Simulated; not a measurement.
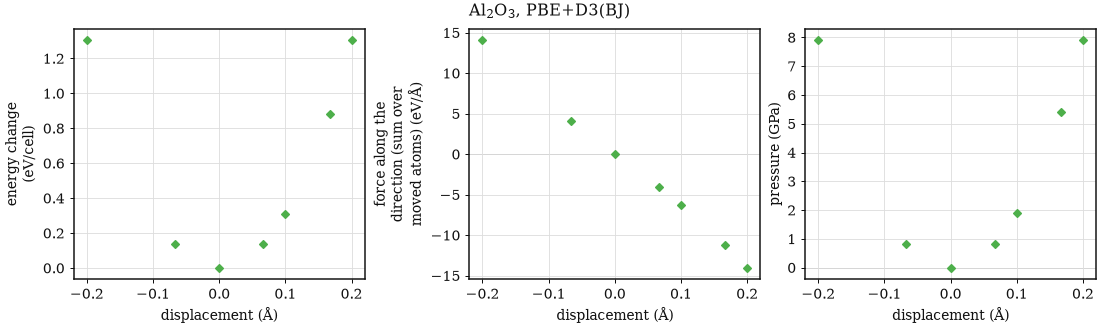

The figure shows the energy change, force along the direction (sum over moved atoms) and pressure against displacement for Al₂O₃, space group P-3m1 (No. 164).

Starting cell:
```xyz
5
Lattice="2.9963 0.0000 0.0000 -1.4982 2.5949 0.0000 0.0000 0.0000 7.4489" Properties=species:S:1:pos:R:3 pbc="T T T"
Al    0.0000    0.0000    2.0507
Al    0.0000    0.0000    5.3983
O     0.0000    1.7299    1.4551
O     1.4982    0.8650    5.9939
O     0.0000    0.0000    3.7245
```

Method: one atom of a crystal moved along a line, all else fixed, by plane-wave density functional theory with PAW datasets, free energies less that of the undisturbed cell, pressure positive in compression; scalar-relativistic. Level: PBE with D3(BJ), no spin polarisation.

wave cutoff 420 eV; k mesh 12×12×4; occupations Gaussian; smearing width 0.05 eV; k shift (0, 0, 0) (mesh steps); start relaxed; moved atom 5; direction (0, 0, 1) (Cartesian unit vector).

The points at displacement −0.1333, 0.0667 and 0.2 follow from computed ones by symmetry.

The points at displacement −0.1333 Å, 0.0333 Å and 0.1333 Å are left out of the plot. What values does the calculation give there?

| displacement (Å) | energy change (eV/cell) | force along the direction (sum over moved atoms) (eV/Å) | pressure (GPa) |
| --- | --- | --- | --- |
| −0.1333 | 0.55 | 8.6 | 3.397 |
| 0.0333 | 0.03 | −2.0 | 0.193 |
| 0.1333 | 0.55 | −8.6 | 3.397 |

Timing: 7 of the runs behind this (PBE+D3(BJ) single point; inputs of 5 atoms) took 4.7 to 9.2 s of wall time each (median 5.8 s), on one thread of Arm Neoverse V2. Launch command: `dft run input.yaml --threads 1 --pin off --max-ram 2560MiB --backend cpu --events-out ev --progress --plain --runs-dir out`. The hosts were shared, and the program was a development build.
